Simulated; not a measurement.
Cell and atoms:

Space group Fm-3m (No. 225). a = 6.852 Å, b = 6.852 Å, c = 6.852 Å, α = 90.00°, β = 90.00°, γ = 90.00°
| atom | site | symmetry | x | y | z |
| --- | --- | --- | --- | --- | --- |
| Li | 4b | m-3m | 0.5000 | 0.0000 | 0.0000 |
| Li | 8c | -43m | 0.2500 | 0.7500 | 0.7500 |
| Sb | 4a | m-3m | 0.0000 | 0.0000 | 0.0000 |

Describe what this structure looks like.

The compound is Li$_{3}$Sb. The structure has Fm-3m (No. 225) symmetry and a face-centred cubic lattice. The prototype is D0₃ (BiF₃ or Fe₃Al type). With Z = 4, the cell contains 12 Li, 4 Sb.

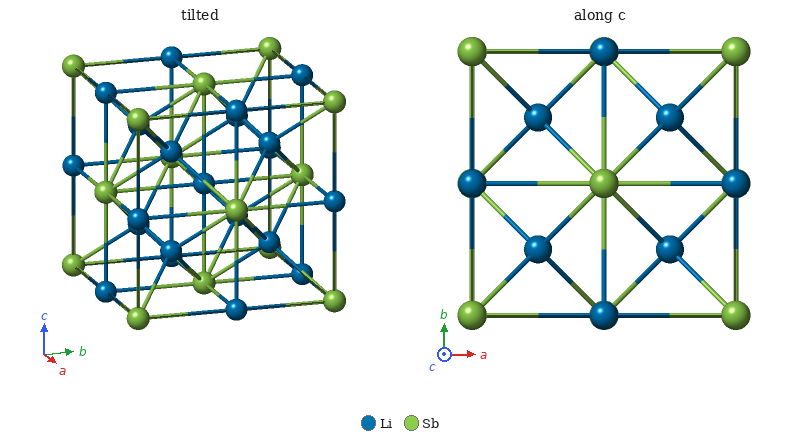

An orthographic ball-and-stick view of the structure, slightly off an axis and along the c axis. The frame is the conventional unit cell; atoms at its boundary are shown with their periodic copies.

The initial geometry was a structure as deposited in the Crystallography Open Database. Earlier steps of the study may have refined or changed the cell and positions. It went into a calculation with the program.

Time and hardware: the PBE single point behind this (4 atoms in its input) took 11 s of wall time on one thread (processor not recorded). Command: `dft run input.yaml --threads 1 --pin off --max-ram 1331MiB --backend cpu --events-out ev --progress --plain --runs-dir out`. The program was a development build.
